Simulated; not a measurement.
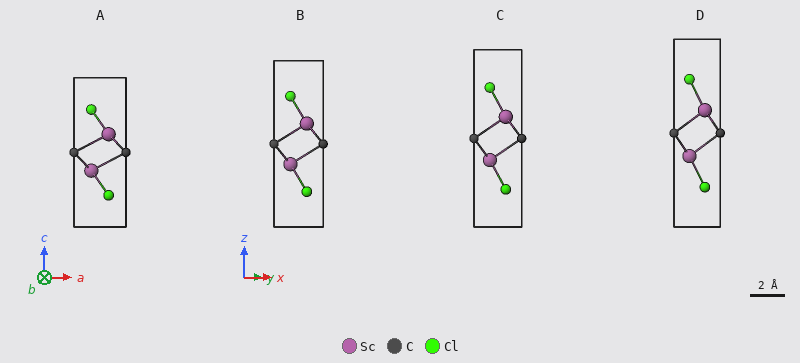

A scan of crystalline Sc₂CCl₂ (P-3m1) along one coordinate. x, y and z are the Cartesian axes of the input. Style: ball-and-stick. Shown: the cell of the calculation, repeated 1 × 1 × 1 with one cell outlined, along the b axis.

Theory: DFT PBE+D3(BJ), scalar-relativistic, plane waves, PAW. Settings: plane-wave cutoff 420 eV; k-point mesh 12 × 12 × 4; occupations gaussian; smearing width 0.05 eV; no spin polarisation. Energies (free energies at the smearing named) are counted from the cell as listed in its source, which wasn't relaxed.

### What is being scanned?

The ratio of the cell's length along z to its lengths across, counted as 1 for the reference, is changed at fixed volume (a c/a path), with the atoms kept at their fractional coordinates. In the frames the relative ratio is 0.85 (A), 1.00 (B), 1.10 (C), 1.20 (D). Their energies are 119.1 meV/atom, 0.0 meV/atom, 44.0 meV/atom, 178.7 meV/atom.

Cost: 5 of the runs behind this (PBE+D3(BJ) single point; inputs of 5 atoms) took 7.2 to 8.1 s of wall time each (median 7.5 s), on one thread (processor not recorded). The program was a development build.
